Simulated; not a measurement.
# Run report: Be, single-point calculation

The run: single-point calculation of Be (P4₂/m, 4 atoms in the cell). Method and program: DFT PBE, scalar-relativistic, plane waves, PAW, no spin polarisation.

The structure derives from a Materials Project entry. It belongs to a series of runs on one base structure; here: a random strain and shift of atoms, as far as a chosen symmetry allows. Figures and captions count atoms from 1; the log counts them from 0 in places.

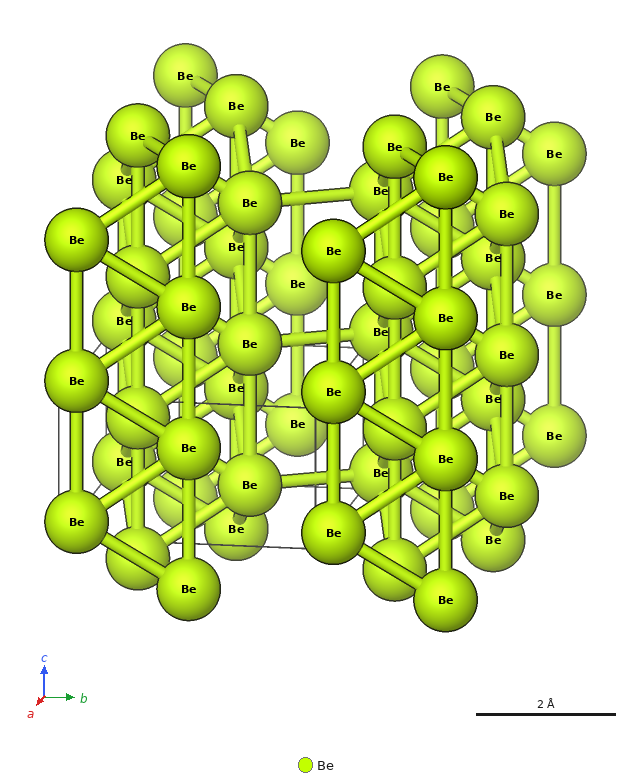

**Figure 1.** The input geometry (ball-and-stick view of the cell of the calculation, repeated 2 × 2 × 3, seen slightly off an axis). Near neighbours in the crystal (not all of them lie inside the picture): Be has 7 Be at 1.94 to 2.10 Å.

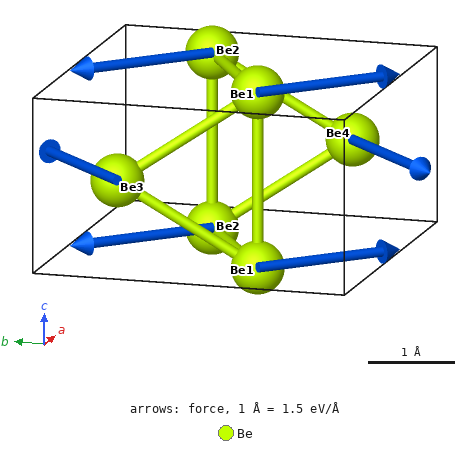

**Figure 2.** Forces on the atoms as blue arrows (ball-and-stick view of the cell of the calculation, seen at an oblique angle; atoms are numbered from 1 in the order of the input). The largest act on all 4 Be atoms (2.83 eV/Å). The geometry is not a stationary point of this energy.

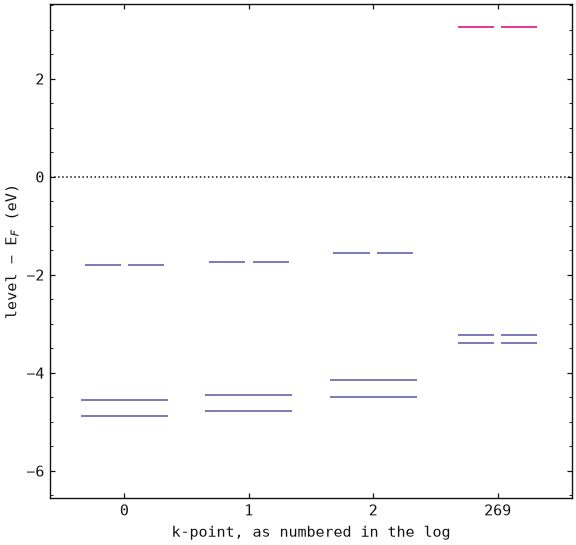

**Figure 3.** Kohn–Sham levels near the Fermi level (dotted) at the few k-points that the log prints; levels within 0.02 eV of each other stand side by side. The system is metallic on the full mesh.

The input and output of the run follow.

**Input file**
```yaml
crystal:
  lattice:
    - [3.7809474755, 0.0, 0.0]
    - [0.0, 3.7809474755, 0.0]
    - [0.0, 0.0, 2.0967472608]
  atoms:
    - { symbol: Be, position: [0.2708778939, 0.3586302145, 0.0] }
    - { symbol: Be, position: [0.7291221061, 0.6413697855, 0.0] }
    - { symbol: Be, position: [0.1413697855, 0.7708778939, 0.5] }
    - { symbol: Be, position: [0.8586302145, 0.2291221061, 0.5] }
basis:
  ecutwfc: 420
kpoints:
  mp_grid: { grid: [10, 10, 18] }
hamiltonian:
  xc: pbe
scf:
  occupations: { method: gaussian, width: 0.1 }
output:
  forces: true
  stress: true
  eigenvalues: true
  populations: true
```

Launched with:
```bash
dft run input.yaml --threads 1 --pin off --max-ram 1331MiB --backend cpu --events-out ev --progress --plain --runs-dir out
```

**What the program printed**
```
Engine: dft, x86_64-unknown-linux-gnu
Pseudopotentials: kind: paw
Pseudopotential: Be, paw, valence charge 2, recommended cutoff 420 eV (normal), Be.paw
Functional definition: PBE
  parameter kappa = 0.804
  parameter beta = 0.06672455060314922
  exchange = pbe_x(kappa = kappa, mu = beta*pi^2/3)
  correlation = pbe_c(beta = beta)
Crystal: 4 atoms, lattice volume = 29.974 Å³
Basis set: ecut = 420 eV, 599 PW (Γ), exchange–correlation on 54×54×30 points (8 copies of the dense FFT grid, shifted against one another)
Bands: 8, of which v1, the nominal top of the filled ones, is band 4 counted from 1 (3 counted from 0)
Symmetry: 8 space group operations
Space group: P42/m (ITA 84), of the structure as read, at distance tolerance 3.1e-5 Å
k-points: 270 of 1800
Non-local potential: Be, projectors of the file, l = 0: 2, l = 1: 2, l = 2: 1
PAW form: soft (Blöchl's): semilocal exchange-correlation on the pseudo side does not see the compensation charge
PAW one-centre angular grid: Be, 110 points (default); XC on 64 Gauss nodes
Initial density: superposition of atomic densities (neutral atoms: chi_scale 0, normalization atom), corrected by the library's trained network
Initial wavefunctions: pseudopotential atomic-orbital guess
Functional: x = pbe(κ = 0.804, μ = 0.2195149727645171), c = pbe(β = 0.06672455060314922)
SCF iter   1: F=—  HF=-369.315975 eV  |F-HF|=—  |Δ(HF+E_count)|=         —  Δρ=3.24e-3  dr2=5.80e-3  ethr=1.77e-3  ⟨swp⟩=5.2  Hψ=16490  notcnv=0
preconditioner: auto → none  [metal: Δε(μ)=0.027 eV  Ē_g=9.751 eV  σ=0.100 eV  W_gap=0.15  n_scr=4 (ndim 8)  ℏωp=19.2 eV  f_vac=0.000  D(μ)=0.64/eV (n_scr^D=4)  sad-step TF]
SCF iter   2: F=—  HF=-369.316736 eV  |F-HF|=—  |Δ(HF+E_count)|=   7.62e-4  Δρ=1.93e-3  dr2=2.15e-3  ethr=7.25e-5  ⟨swp⟩=1.0  Hψ=4320  notcnv=0
SCF iter   3: F=—  HF=-369.315989 eV  |F-HF|=—  |Δ(HF+E_count)|=   7.47e-4  Δρ=1.44e-4  dr2=1.37e-5  ethr=2.69e-5  ⟨swp⟩=2.3  Hψ=3036  notcnv=0
SCF iter   4: F=—  HF=-369.315977 eV  |F-HF|=—  |Δ(HF+E_count)|=   1.20e-5  Δρ=2.32e-5  dr2=1.02e-7  ethr=1.72e-7  ⟨swp⟩=2.3  Hψ=3137  notcnv=0
iter 5 did not close the SCF: its close was put off for the readings that it lacked (scf_convergence_deferred on its scf_iter line)
SCF iter   5: F=-369.315977 eV  HF=-369.315977 eV  |F-HF|=1.79e-9  |Δ(HF+E_count)|=   9.07e-8  Δρ=2.65e-6  dr2=3.31e-9  ethr=1.27e-9  ⟨swp⟩=1.6  Hψ=2516  notcnv=0
SCF iter   6: F=-369.315977 eV  HF=-369.315977 eV  |F-HF|=7.39e-13  |Δ(HF+E_count)|=  5.57e-10  Δρ=2.15e-7  dr2=9.83e-12  ethr=4.14e-11  ⟨swp⟩=1.5  Hψ=6547  notcnv=0
SCF 1 converged in 6 iterations: F = -369.315977 eV  dr2 = 9.83e-12
  greatest PAW one-centre occupation: 0.412 electrons in one spin orbital (limit 2), on the Be atom at site 3 (counted from 0), in its partial waves of l = 0
SCF converged after 6 iterations
Free energy (F): -369.315977 eV
Harris-Foulkes:  -369.315977 eV  (|F-HF|=7.39e-13)
Internal energy: -369.312667 eV  (E = F + TS)
E sigma→0 (E₀):  -369.314322 eV
Entropy (-TS):   -0.003310 eV (-0.828 meV/atom)
Fermi energy:    7.883591 eV
--- Per-component energies (eV) ---
  E_band       = 25.302520
  E_kinetic    = 91.444173
  E_local      = -4.927241  (includes V_loc(G=0)·N_el)
  E_nonlocal   = 20.394111
  E_hartree    = 5.413483
  E_xc         = -81.318947
  E_vxc        = -85.989800  (∫ρ·V_xc dr)
  E_paw        = -239.119050  (= ΣΔE_a)
  E_vpaw       = -6.445695  (= ΣTr[D̂ρ^β])
  E_aug_tail   = -0.000003  (compensation charges beyond the density's cutoff)
  E_ewald      = -161.199193
  E_smearing   = -0.003310  (= −TS)
  E_closure    = 0.000000  (closes the sum)
  Σ components = -369.315977   (vs F -369.315977, Δ=0.00e0)
--- Forces (eV/Å), atoms counted from 1 ---
  atom   1  Be     2.00507479    -1.99371745     0.00000000
  atom   2  Be    -2.00507479     1.99371745     0.00000000
  atom   3  Be     1.99371745     2.00507479     0.00000000
  atom   4  Be    -1.99371745    -2.00507479     0.00000000
  max |Σ_I F_I| component: 4.44e-16 eV/Å
--- Stress (GPa, compression-positive) ---
       21.356589       0.000000       0.000000
       -0.000000      21.356589       0.000000
        0.000000       0.000000      37.078621
  P = ⅓ Tr σ = 26.5973 GPa (265.973 kbar)
--- Band table (eV; the first three rows and the last of 270) ---
  k-point 0: bands = ["-3.2360", "3.0103", "3.3277", "6.0768", "6.0768", "13.8483", "13.8483", "15.0325"]
  k-point 1: bands = ["-3.1641", "3.1058", "3.4299", "6.1384", "6.1384", "13.8933", "13.8933", "15.1230"]
  k-point 2: bands = ["-2.9482", "3.3911", "3.7363", "6.3195", "6.3195", "14.0275", "14.0275", "14.5132"]
  k-point 269: bands = ["4.4832", "4.4832", "4.6526", "4.6526", "10.9318", "10.9318", "11.4547", "11.4547"]
--- Löwdin populations: 4 sites ---
  site symbol       q [e]
     0     Be      1.2892
     1     Be      1.2892
     2     Be      1.2892
     3     Be      1.2892
  spilling = 0.355419 (of n_electrons = 8.000000)
```

**File populations.tsv**
```
# site	symbol	l	j	q
# orbitals = lowdin
# n_electrons = 8.000000
# spilling = 0.355419
0	Be	0_2S	-	1.289162
1	Be	0_2S	-	1.289162
2	Be	0_2S	-	1.289162
3	Be	0_2S	-	1.289162
```

**Results in brief**

| quantity | value |
| --- | --- |
| outcome | converged |
| space group (tolerance 0.01 Å) | P4₂/m (84) |
| electrons treated | 8 |
| free energy | −369.3160 eV |
| Fermi energy | 7.884 eV |
| gap on the k-point mesh | none (metallic) |
| pressure | 26.60 GPa |
| largest force (length of the vector) | 2.828 eV/Å |
| hardware | 1 thread of an x86-64 CPU, shared host |
| wall time | 9.2 s |
| peak memory | 0.39 GiB |

**Remarks**

The cell is under a pressure of 27 GPa at this level, so it is not at its volume of zero pressure.
